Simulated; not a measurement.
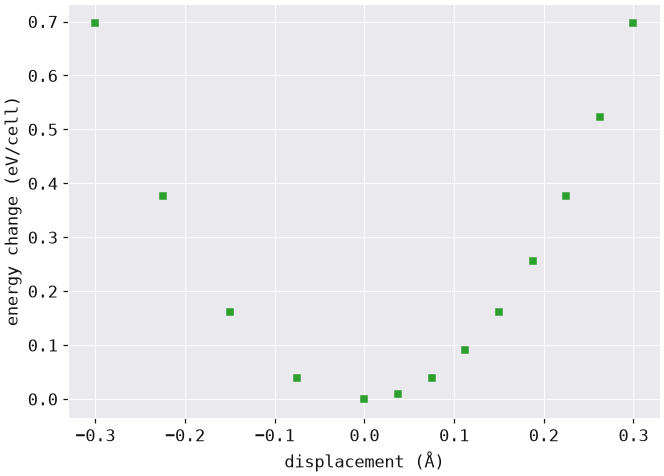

The plot gives the computed energy change against displacement for WC, space group P-6m2 (No. 187).

Starting cell:
```
CELL_PARAMETERS angstrom
2.90050 0.00000 0.00000
-1.45025 2.51191 0.00000
0.00000 0.00000 2.82900
ATOMIC_POSITIONS crystal
W 0.00000 0.00000 0.00000
C 0.66667 0.33333 0.50000
```

How it was computed, with an electronic-structure code: all atoms of one element of a crystal moved along a line, all else fixed, by plane-wave density functional theory with PAW datasets, free energies less that of the undisturbed cell, pressure positive in compression; scalar-relativistic. Level: r2SCAN, no spin polarisation.

- wave cutoff: 500 eV
- k mesh: 18×18×16
- occupations: Gaussian
- smearing width: 0.15 eV
- k shift: (0, 0, 0) (mesh steps)
- start: as given
- moved element: W
- direction: (0, 0, 1) (Cartesian unit vector)

The points at displacement −0.225, −0.075, 0.15 and 0.3 follow from computed ones by symmetry.

From this curve and the settings, what does the calculation give for the force along the direction (sum over moved atoms) and pressure at the same points?

The force along the direction (sum over moved atoms) falls from 4.98 eV/Å at displacement −0.3000 Å to −4.98 eV/Å at 0.3000 Å, and changes sign near 0.000 Å. The pressure goes from 24.9 GPa at displacement −0.3000 Å to 24.9 GPa at 0.3000 Å, not monotonically, with a low of 4.3 GPa at 0.0000 Å.

```
displacement (Å)  force along the direction (sum over moved atoms) (eV/Å)  pressure (GPa)
         -0.3000                                                     4.98            24.9
         -0.2250                                                     3.56            16.0
         -0.1500                                                     2.21             9.5
         -0.0750                                                     1.07             5.6
          0.0000                                                     0.00             4.3
          0.0375                                                    -0.53             4.6
          0.0750                                                    -1.07             5.6
          0.1125                                                    -1.62             7.2
          0.1500                                                    -2.21             9.5
          0.1875                                                    -2.87            12.5
          0.2250                                                    -3.56            16.0
          0.2625                                                    -4.26            20.1
          0.3000                                                    -4.98            24.9
```

Caveats: reference crystal is not relaxed.

Timing: 9 of the runs behind this (r2SCAN single point; inputs of 2 atoms) took 11 to 22 s of wall time each (median 11 s), on one thread of Intel Xeon 6975P-C (Granite Rapids) or Intel Xeon Platinum 8259CL (Skylake/Cascade Lake). Launch command: `dft run input.yaml --threads 1 --pin off --max-ram 2560MiB --backend cpu --events-out ev --progress --plain --runs-dir out`. The hosts were shared with other jobs. The program was a development build.
